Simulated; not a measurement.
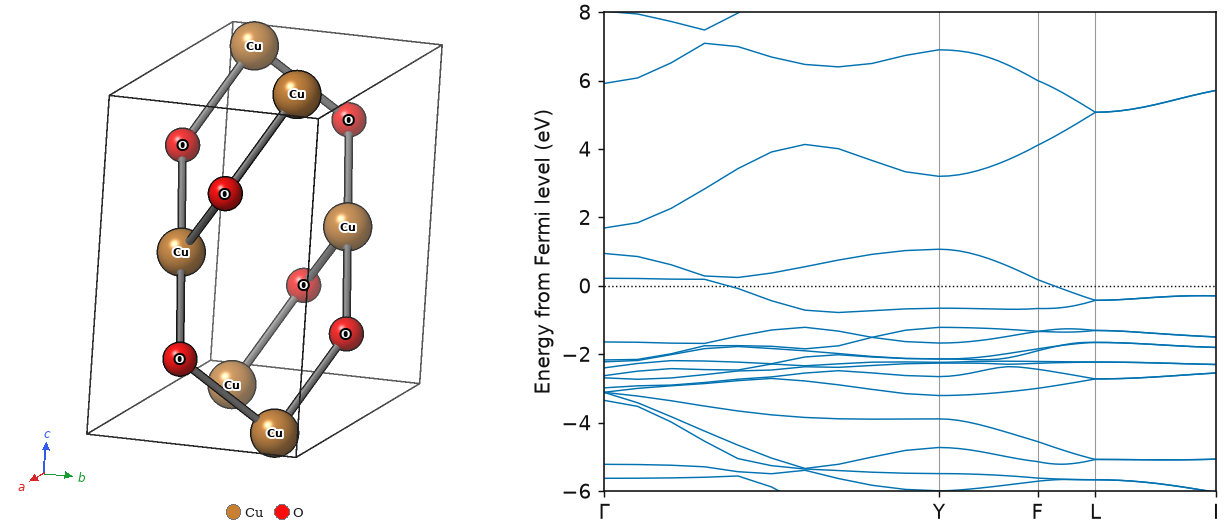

Band structure, beside the structure. Energies are counted from the Fermi level.

Calculation on CuO, space group C2/c, 4 atoms in the primitive cell; a = 2.90 Å, b = 2.90 Å, c = 5.13 Å, α = 97.69°, β = 97.69°, γ = 72.31°.

Computed with an electronic-structure code: LDA, all-electron LAPW, no spin polarisation, no spin-orbit coupling, 10×10×5 k mesh, Fermi-Dirac smearing of 0.05 eV.

Question: Is there a gap at the Fermi level?

Answer: A metal: 2 bands cross the Fermi level along this path.

Question: Which levels at L lie nearest to the Fermi level?

Answer: At L the nearest levels lie 0.42 eV below and 5.07 eV above the Fermi level.

Question: On which lines of the path do bands cross the Fermi level?

Answer: Bands cross the Fermi level on Γ–Y and F–L, and not on Y–F and L–I.

The run has no spin polarisation, though such a crystal can be magnetic. Semilocal functionals often make such compounds metallic where correlation or magnetic order opens a gap, which also shifts bond lengths. The cell is at −9 GPa in this functional. Bands are joined in order of energy, so crossings between the computed points show as kinks or gaps. In reduced coordinates of the cell that was run, Y is (−0.5, −0.5, 0), F is (−0.525, −0.525, 0.328), L is (−0.5, −0.5, 0.5) and I is (−0.634, −0.366, 0.5).

Cost: a run of the LDA band structure behind this (4 atoms in its input) took 39 s on 2 threads of AMD EPYC 7R13 (Zen 3), with a peak memory of 0.85 GiB. The command was `dft run input.yaml --threads 2 --pin off --max-ram 8192MiB --backend cpu --events-out ev --progress --plain --runs-dir out`. The host was shared with other jobs. The program was a development build.
